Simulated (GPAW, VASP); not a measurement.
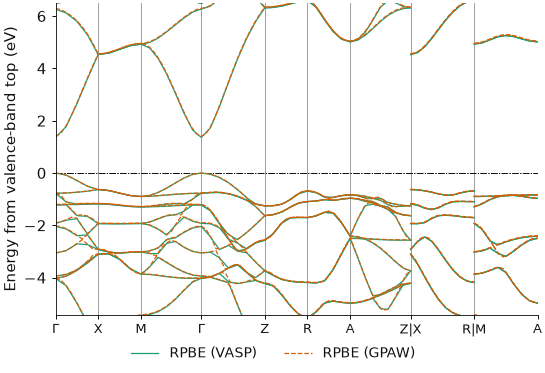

Band structures of rutile-type SnO$_{2}$, space group P4_2/mnm (No. 136), 6 atoms in the cell (a = 4.738 Å, c = 3.187 Å (tetragonal axes)), by two programs with one functional on the same cell. Each is counted from its own valence-band top.

How do the runs compare?

RPBE (VASP) gives a gap of 1.36 eV along the path and RPBE (GPAW) gives a gap of 1.40 eV along the path.

Settings. RPBE (VASP): VASP PAW PBE potentials, release 64 (Sn_d, O), no spin polarisation, no spin-orbit coupling, 6×6×8 k mesh, 520 eV cutoff, Fermi-Dirac smearing of 0.05 eV (VASP 6.6.1). RPBE (GPAW): the program's PAW data sets (release 1.2.1) made for this functional, no spin polarisation, no spin-orbit coupling, 6×6×8 k mesh, 800 eV cutoff, Fermi-Dirac smearing of 0.05 eV (GPAW).

Bands are joined in order of energy. LDA, GGA and most meta-GGA functionals understate gaps. RPBE (VASP): the PAW data sets were made with another functional.

Wall times: RPBE band structure in GPAW, 4.4 min on one thread of AMD EPYC 7R43 (Zen 3). Each time covers all that its run computed. The hosts were shared, so the times are rough.
